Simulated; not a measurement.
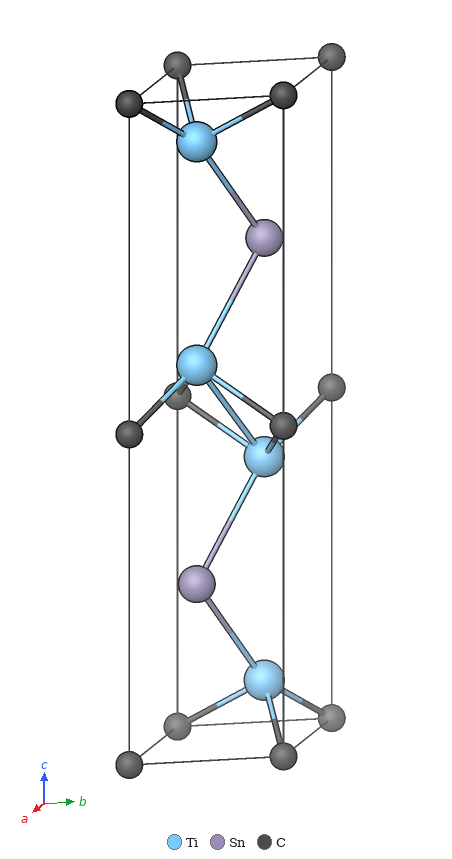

An orthographic ball-and-stick view of the structure, slightly off an axis. The simulation cell is drawn as a box.

The input file of the run:
```yaml
crystal:
  lattice:
    - [3.1655019618, 0.0, 0.0]
    - [-1.5827509809, 2.7414051146, 0.0]
    - [0.0, 0.0, 13.7168531375]
  atoms:
    - { symbol: Ti, position: [0.3333333333, 0.6666666667, 0.0809835413] }
    - { symbol: Ti, position: [0.3333333333, 0.6666666667, 0.4190164587] }
    - { symbol: Ti, position: [0.6666666667, 0.3333333333, 0.5809835413] }
    - { symbol: Ti, position: [0.6666666667, 0.3333333333, 0.9190164587] }
    - { symbol: Sn, position: [0.3333333333, 0.6666666667, 0.75] }
    - { symbol: Sn, position: [0.6666666667, 0.3333333333, 0.25] }
    - { symbol: C, position: [0.0, 0.0, 0.0] }
    - { symbol: C, position: [0.0, 0.0, 0.5] }
basis:
  ecutwfc: 500
kpoints:
  mp_grid: { grid: [12, 12, 4] }
  band_path:
    path:
      - [[0.0, 0.0, 0.0], [0.5, 0.0, 0.0], [0.33333333, 0.33333333, 0.0], [0.0, 0.0, 0.0], [0.0, 0.0, 0.5], [0.5, 0.0, 0.5], [0.33333333, 0.33333333, 0.5], [0.0, 0.0, 0.5]]
      - [[0.5, 0.0, 0.5], [0.5, 0.0, 0.0]]
      - [[0.33333333, 0.33333333, 0.5], [0.33333333, 0.33333333, 0.0]]
    npoints: 14
hamiltonian:
  xc: r2scan
scf:
  occupations: { method: gaussian, width: 0.1 }
  n_extra_bands: 20
output:
  forces: true
  stress: true
  eigenvalues: true
  populations: true
  dos: { projected: true, de: 0.02, nscf_kmesh: { grid: [18, 18, 6] } }
  bader: true
  write_density: true
  write_potential: true
  elf: true
  volumetric_format: npy
```
Run as:
```sh
dft run input.yaml --threads 2 --pin off --max-ram 5120MiB --backend cpu --events-out ev --progress --plain --runs-dir out
```

Electronic-structure method: unnamed code, DFT r2SCAN, scalar-relativistic, plane waves, PAW. Parameters: a basis cut at 500 eV, a 12×12×4 mesh of k-points, Gaussian smearing of 0.1 eV, no spin polarisation.

Q: What are the atomic charges by Bader's partition?

A: Ti +1.50 e; Sn -0.88 e; C -2.11 e.

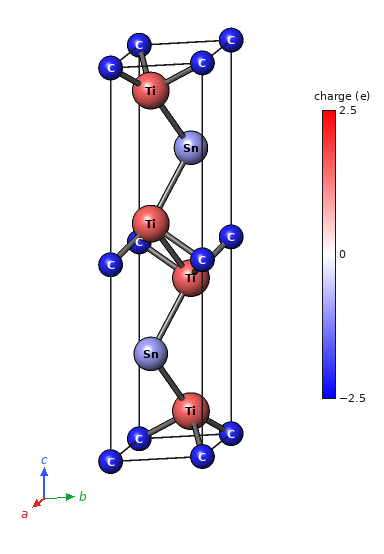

The atoms coloured by those charges.

The model was built from a structure listed in the Materials Project. Earlier steps of the study may have refined or changed the cell and positions. An electronic-structure calculation with the program was run on it.

Run time: a run of the r2SCAN single point behind this (8 atoms in its input) took 1.9 min on 2 threads of Arm Neoverse V1, with a peak memory of 1.2 GiB. The host was shared, and the program was a development build.
